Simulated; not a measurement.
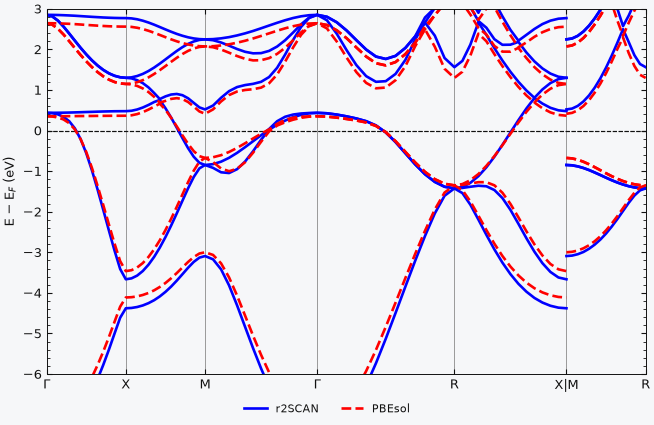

Band structures of CsCl-type ScCd, space group Pm-3m, 2 atoms in the cell (cubic a = 3.526 Å), by two methods on the same cell. Each is counted from its own Fermi level.

### How do the methods compare?

Both give a metal. Levels within 1 eV of the Fermi level in either run differ by 0.09 eV on average and by 0.17 eV at most (at M). Filled levels 1 to 5 eV under it lie 0.14 eV deeper on average in r2SCAN than in PBEsol.

Settings. r2SCAN: built-in PAW, no spin polarisation, no spin-orbit coupling, 4×4×4 k mesh, 500 eV cutoff, Fermi-Dirac smearing of 0.05 eV. PBEsol: built-in PAW, no spin polarisation, no spin-orbit coupling, 4×4×4 k mesh, 420 eV cutoff, Fermi-Dirac smearing of 0.05 eV.

Bands are joined in order of energy. The k mesh is coarse, so the values aren't converged. The PAW data sets were made with another functional. The cell comes from a database of computed structures, and whether it is the stable form of this composition wasn't checked.

Wall-clock times with 2 atoms in the input: PBEsol band structure, 1.3 s; r2SCAN band structure, 2.8 s. They ran on 2 threads of Arm Neoverse V1. This isn't a like-for-like benchmark. The hosts were shared with other jobs. The program was a development build.
